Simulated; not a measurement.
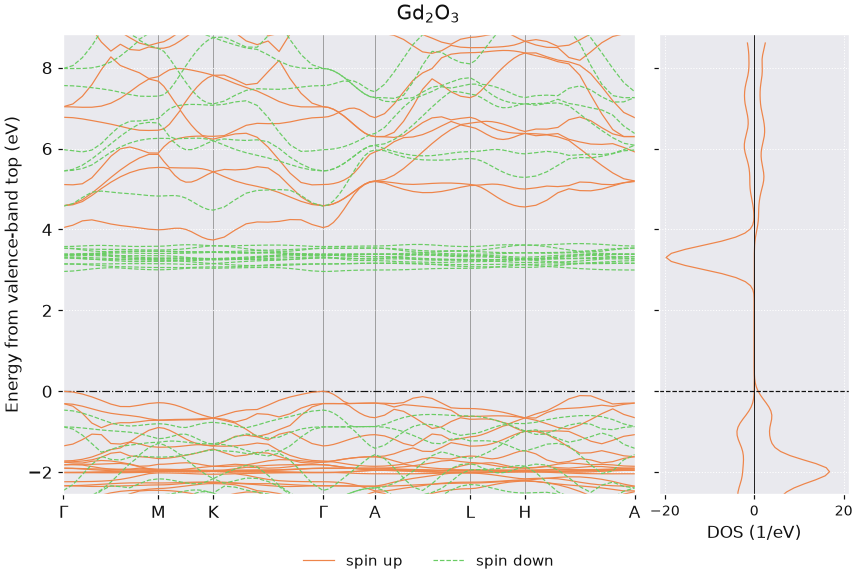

Band structure and density of states. Energies are counted from the top of the valence band. The path runs straight from each named point to the next. Spin-down states are drawn negative. The DOS curve is built from the levels of the k mesh with Gaussians 0.55 eV wide, which also blur the band edges; ripples of that width can come from the mesh.

### What lattice type does the k path imply?

A hexagonal (primitive) lattice: the path Γ–M–K–Γ–A–L–H–A runs through the special points of its Brillouin zone.

System: Gd$_{2}$O$_{3}$, space group P-3m1 (No. 164), 5 atoms in the cell; a = 3.729 Å, c = 5.894 Å (hexagonal axes).

Level of theory: PBE, all-electron LAPW, collinear spin, ferromagnetic start, no spin-orbit coupling, 8×8×5 k mesh, Fermi-Dirac smearing of 0.05 eV.

### Is there a gap? Give its size, its kind and where the band edges lie.

The bands leave a gap. The gap along this path is 2.96 eV, with both edges at Γ but in opposite spins; within one spin the smallest direct gap is 3.43 eV, at Γ. The top filled level has spin up and the bottom empty one spin down.

### Is the cell magnetic? Give the net moment.

The two spin channels differ: the cell has a net moment of 14.0 μB, with spin up in the majority.

The run ends ferromagnetic, with 14.00 μB a cell. An open f shell can end in a state above the lowest. Spin-orbit coupling is left out, which matters for Gd. Semilocal functionals put the empty 4f levels of Gd too low. LDA, GGA and most meta-GGA functionals understate gaps. The cell comes from a database of computed structures, and whether it is the stable form of this composition wasn't checked.

Timing: the PBE band structure behind this (5 atoms in its input) took 66 s of wall time on 4 threads of Intel Xeon at 2.7 GHz, with a peak memory of 0.98 GiB. Command: `dft run input.yaml --threads 4 --pin off --max-ram 14336MiB --backend cpu --events-out ev --progress --plain --runs-dir out`. The host was shared, so the time is rough. The program was a development build.
